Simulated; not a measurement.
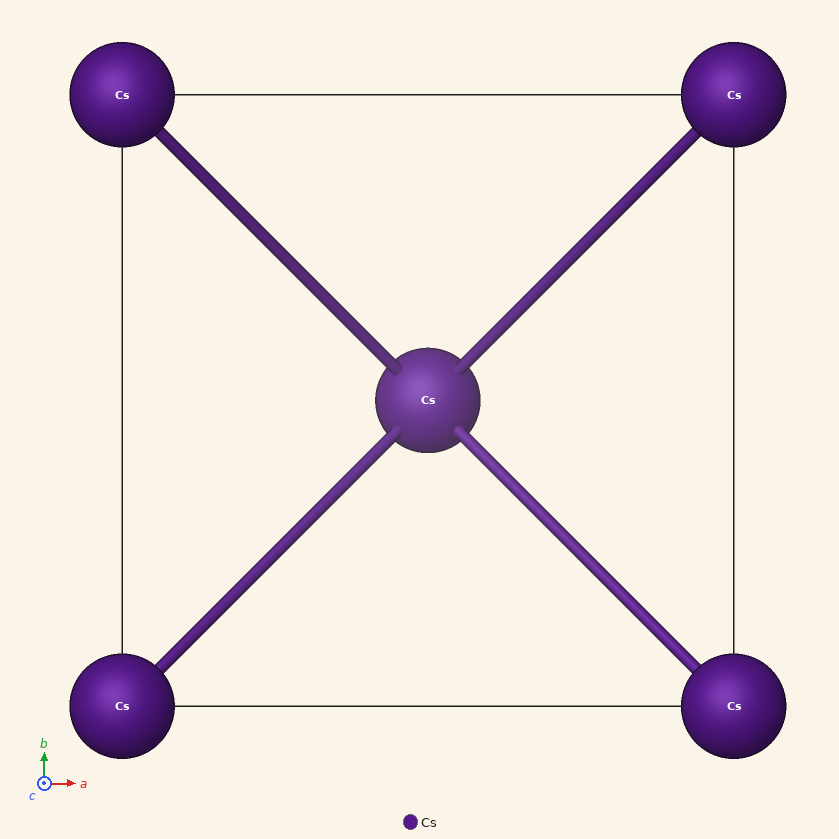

An orthographic ball-and-stick view of the structure, along the c axis. The wireframe shows the conventional unit cell.

Cell dimensions are a = 6.38 Å, b = 6.38 Å, c = 6.38 Å, α = 90.00°, β = 90.00°, γ = 90.00°.

The bonds drawn are Cs–Cs up to 5.95 Å (cut-off distances).

The composition is Cs.

> To which lattice type does it belong?

Body-centred cubic.

> Which atoms are bonded to Cs?

Each Cs has eight Cs in a cubic arrangement at about 5.5 Å.

> Is the bonded network molecular, chain-like, layered or three-dimensional?

The bonds build a three-dimensional framework.

The cell started as a structure listed in the Materials Project. Earlier steps of the study may have refined or changed the cell and positions. An electronic-structure calculation with the program was run on it.

The PBEsol single point behind this took 1.5 s of wall time on one thread (processor not recorded). Launch command: `dft run input.yaml --threads 1 --pin off --max-ram 1331MiB --backend cpu --events-out ev --progress --plain --runs-dir out`. The program was a development build.
